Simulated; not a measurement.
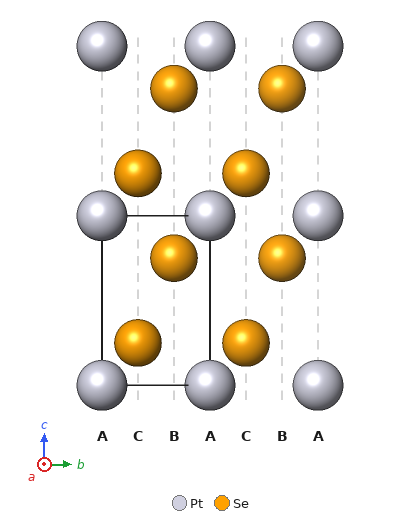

The picture looks along a close-packed row of the hexagonal mesh; c points upwards. The dashed lines mark the three columns A (0, 0), B (1/3, 2/3) and C (2/3, 1/3). The sequence starts with the first layer at or above the cell's origin.

System PtSe2 (space group P-3m1, No. 164); source of the atomic positions: a calculation's input that goes back to an entry of the Crystallography Open Database (an earlier step may have relaxed or displaced it).

List the layers of one repeat.

Pt(A) – Se(C) – Se(B) (three layers in 5.06 Å).

How are the Se layers alone stacked?

Se layers alone: CB, the hexagonal close-packed type.

Which positions between or in the Se layers do the other atoms fill?

Pt: one octahedral site in each hexagonal cell. One of the two gaps between Se layers is empty, 2.53 Å wide.

What short polytype symbol fits?

Polytype symbol 1T, the symbol of a layered MX2 polytype (number of slabs in the repeat and lattice).

Timing: the PBE+D3(BJ) single point behind this (18 atoms in its input) took 6.2 s of wall time on 4 threads of Intel Xeon Platinum 8488C (Sapphire Rapids), with a peak memory of 1.5 GiB. The host was shared, and the program was a development build.
